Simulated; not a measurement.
**Energy of CsH along a strain of the cell**

System: CsH (2 atoms in the cell).
Method: DFT LDA, scalar-relativistic, plane waves, PAW, no spin polarisation.

The 7 runs differ only in the geometry, by a strain of the cell at fixed fractional positions. Against run 4, the strain is εxx = −0.02 η, εxy = η and εyy = −0.02 η. The structure derives from an entry of the Crystallography Open Database.

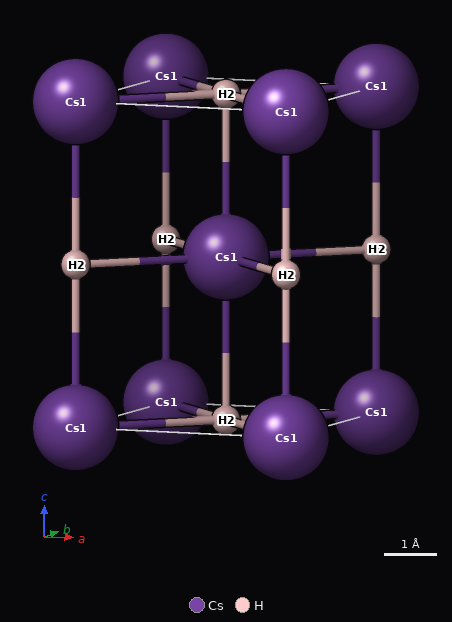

Figure 1. The structure of run 4 (ball-and-stick view of the cell 2 times as large as that of the calculation, set on its symmetry axes, seen slightly off an axis; atoms are numbered from 1 in the order of the input). An atom can appear more than once, as a periodic image.

**Input of run 4**
```yaml
crystal:
  lattice:
    - [0.059775, 3.188, 3.188]
    - [3.188, 0.059775, 3.188]
    - [3.247775, 3.247775, 0.0]
  atoms:
    - { symbol: Cs, position: [0.0, 0.0, 0.0] }
    - { symbol: H, position: [0.5, 0.5, 0.5] }
basis:
  ecutwfc: 420
kpoints:
  mp_grid: { grid: [8, 8, 8] }
hamiltonian:
  xc: lda
scf:
  occupations: { method: gaussian, width: 0.05 }
output:
  forces: true
  stress: true
  eigenvalues: true
```

Command:
```bash
dft run input.yaml --threads 1 --pin off --max-ram 2560MiB --backend cpu --events-out ev --progress --plain --runs-dir out
```

Lattice vectors (Å) and fractional positions of run 4:
```
   0.059775    3.188000    3.188000
   3.188000    0.059775    3.188000
   3.247775    3.247775    0.000000
Cs  0.000000  0.000000  0.000000
H   0.500000  0.500000  0.500000
```

Run 3 differs from it as follows:
```diff
-    - [0.059775, 3.188, 3.188]
-    - [3.188, 0.059775, 3.188]
-    - [3.247775, 3.247775, 0.0]
+    - [0.0298078, 3.188, 3.188]
+    - [3.188, 0.0298078, 3.188]
+    - [3.2178078, 3.2178078, 0.0]
```

**Results, with one run withheld**

```tsv
run	strain parameter η (%)	free energy per atom, from the lowest run given (meV)	pressure (GPa)	gap on the mesh (eV)
1	−9.3783	10.57	−1.31	1.86
2	−5.6270	2.08	−1.27	1.91
3	−0.9403	?	?	?
4	0.0000	0.00	−1.26	1.93
5	0.9353	0.86	−1.26	1.92
6	2.8110	3.64	−1.28	1.90
7	3.7513	5.58	−1.29	1.88
```

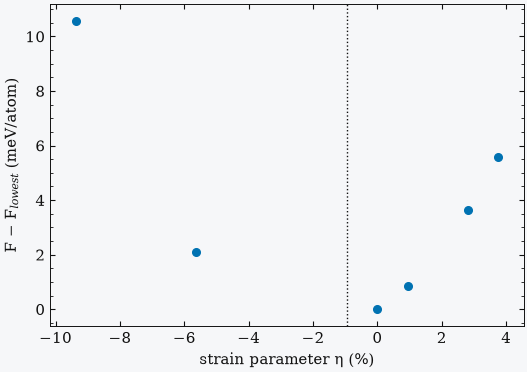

Figure 2. Free energy per atom of the runs given; the dotted line marks run 3.

What should run 3 give?

A cubic polynomial in the coordinate, fitted to the 6 runs given, misses them by at most 0.01 meV per atom. With x = η + 1.2513, it reads F = −0.63721 + 0.25291 x + 0.19876 x² − 0.00024945 x³ (meV per atom). At run 3 it gives −0.54 meV per atom, and the run itself gives −0.52. The fit has its minimum at η = −1.8868 %. The gap on the mesh lies between 1.86 eV (run 1) and 1.94 eV (run 3); run 3 has 1.94 eV. These are gaps of this functional on this mesh, which can miss the band edges; they aren't the measured gap.

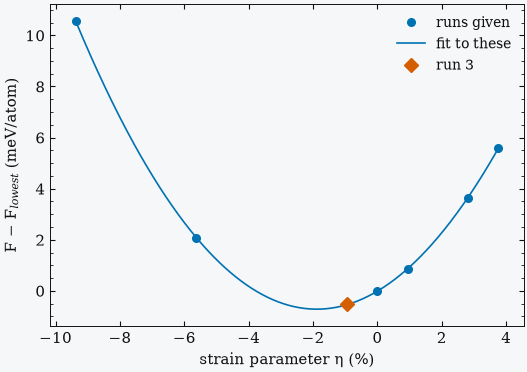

Figure 3. The fit and the withheld run.

**Output, shortened to warnings, some set-up lines, iterations and results (run 3)**
```
Basis set: ecut = 420 eV, 1251 PW (Γ)
Symmetry: 8 space group operations
k-points: 95 of 512
Initial density: superposition of atomic densities (neutral atoms: chi_scale 0, normalization atom), corrected by the library's trained network
[...]
SCF iter   1: F=—  HF=-5520.906009 eV  |F-HF|=—  |Δ(HF+E_count)|=         —  Δρ=7.79e-3  dr2=4.27e-2  ethr=1.77e-3  ⟨swp⟩=6.4  Hψ=7236  notcnv=0
SCF iter   2: F=—  HF=-5520.891076 eV  |F-HF|=—  |Δ(HF+E_count)|=   1.49e-2  Δρ=1.46e-3  dr2=1.06e-3  ethr=4.27e-4  ⟨swp⟩=2.0  Hψ=1982  notcnv=0
SCF iter   3: F=—  HF=-5520.890852 eV  |F-HF|=—  |Δ(HF+E_count)|=   2.24e-4  Δρ=4.89e-4  dr2=1.04e-4  ethr=1.06e-5  ⟨swp⟩=1.6  Hψ=910  notcnv=0
SCF iter   4: F=—  HF=-5520.890826 eV  |F-HF|=—  |Δ(HF+E_count)|=   2.59e-5  Δρ=5.18e-5  dr2=7.87e-7  ethr=1.04e-6  ⟨swp⟩=1.1  Hψ=899  notcnv=0
SCF iter   5: F=—  HF=-5520.890826 eV  |F-HF|=—  |Δ(HF+E_count)|=   1.82e-8  Δρ=3.65e-6  dr2=3.02e-9  ethr=7.87e-9  ⟨swp⟩=2.3  Hψ=1330  notcnv=0
SCF iter   6: F=-5520.890826 eV  HF=-5520.890826 eV  |F-HF|=3.37e-11  |Δ(HF+E_count)|=  1.84e-10  Δρ=4.65e-7  dr2=6.51e-11  ethr=3.02e-11  ⟨swp⟩=1.4  Hψ=2633  notcnv=0
SCF 1 converged in 6 iterations: F = -5520.890826 eV  dr2 = 6.51e-11
SCF converged after 6 iterations
Free energy (F): -5520.890826 eV
Harris-Foulkes:  -5520.890826 eV  (|F-HF|=3.37e-11)
Internal energy: -5520.890826 eV  (E = F + TS)
E sigma→0 (E₀):  -5520.890826 eV
Fermi energy:    4.067928 eV
--- Per-component energies (eV) ---
  E_band       = -62.785878
  E_kinetic    = 154.651676
  E_local      = -266.813663  (includes V_loc(G=0)·N_el)
  E_nonlocal   = 33.754519
  E_hartree    = 88.452264
  E_xc         = -181.246961
  E_vxc        = -137.627131  (∫ρ·V_xc dr)
  E_paw        = -4903.270097  (= ΣΔE_a)
  E_vpaw       = -23.654833  (= ΣTr[D̂ρ^β])
  E_aug_tail   = -0.001017  (compensation charges beyond the density's cutoff)
  E_ewald      = -446.688101
  E_core_change = 0.270556  (= ΣΔE_core)
  E_smearing   = -0.000000  (= −TS)
  E_closure    = 0.000000  (closes the sum)
  Σ components = -5520.890826   (vs F -5520.890826, Δ=0.00e0)
--- Forces (eV/Å), atoms counted from 1 ---
  atom   1  Cs     0.00000000     0.00000000    -0.00000000
  atom   2  H      0.00000000     0.00000000     0.00000000
  max |Σ_I F_I| component: 9.86e-32 eV/Å
--- Stress (GPa, compression-positive) ---
       -1.252201      -0.102236      -0.000000
       -0.102236      -1.252201      -0.000000
       -0.000000      -0.000000      -1.253979
  P = ⅓ Tr σ = -1.2528 GPa (-12.528 kbar)
```

Timing: 7 timed runs behind this (LDA single point; inputs of 2 atoms) needed 3.2 to 3.3 s of wall time each (median 3.2 s), on one thread of Arm Neoverse V1. The hosts were shared, so the times are rough. The program was a development build.
